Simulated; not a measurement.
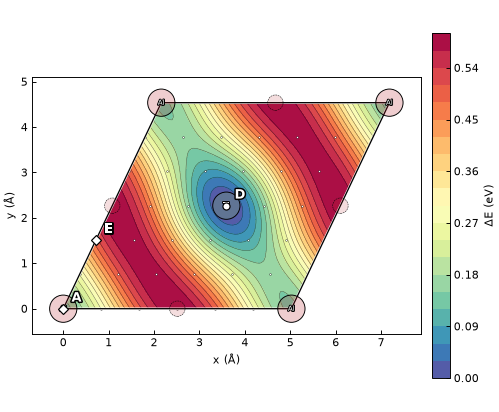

O on a TiAl₃(110) slab cut from the I4/mmm phase, its upper half relaxed before the scan (8 atoms of substrate and one adsorbate in a 1 × 1 cell). O is moved over the surface cell at a fixed height above a rigid substrate; the origin of the map has the adsorbate above Al8; the height is held at 3.00 Å. Places are given modulo a cell vector. The map is drawn in real space over the plane of the surface. The scan uses a 6 × 6 grid; 13 points were computed and 23 follow by symmetry. All energies are given in eV relative to the lowest grid point. The runs have no spin polarisation, so an open-shell adsorbate far from the surface lies too high. With one adsorbate in each 1 × 1 cell, its nearest image is 5.0 Å away, so neighbouring adsorbates interact. At a fixed height the lowest place need not be the adsorption site. All numbers below come from an electronic-structure code, DFT PBE+D3(BJ), scalar-relativistic, plane waves, PAW. Settings: cutoff 420 eV, k-mesh 6×6×1, gaussian smearing 0.1 eV, no spin polarisation.

The picture shows filled contours, dots at the grid points, labelled circles for the atoms of the top layer and small ones for the second layer, the outline of one cell of the plane, lettered points. Between grid points the surface is interpolated.

Q: Is D the lowest point of the computed grid?

A: Yes. D, at the top site over a surface Ti atom, (3/6, 3/6) of the cell vectors, has the lowest energy of the grid.

Q: What kind of point is each of A, D, E: minimum, saddle, maximum or slope?

A: A: minimum; D: minimum; E: on a slope. (In these two coordinates alone; a stationary point may lie a little off the grid point.)

PAW datasets: the set soft_1.

A run of the calculation behind this (9 atoms in its input) took 10 min (wall time) on one thread of Arm Neoverse V2. Launch command: `dft run input.yaml --threads 1 --pin off --max-ram 3072MiB --backend cpu --events-out ev --progress --plain --runs-dir out`. The host was shared with other jobs. The program was a development build.
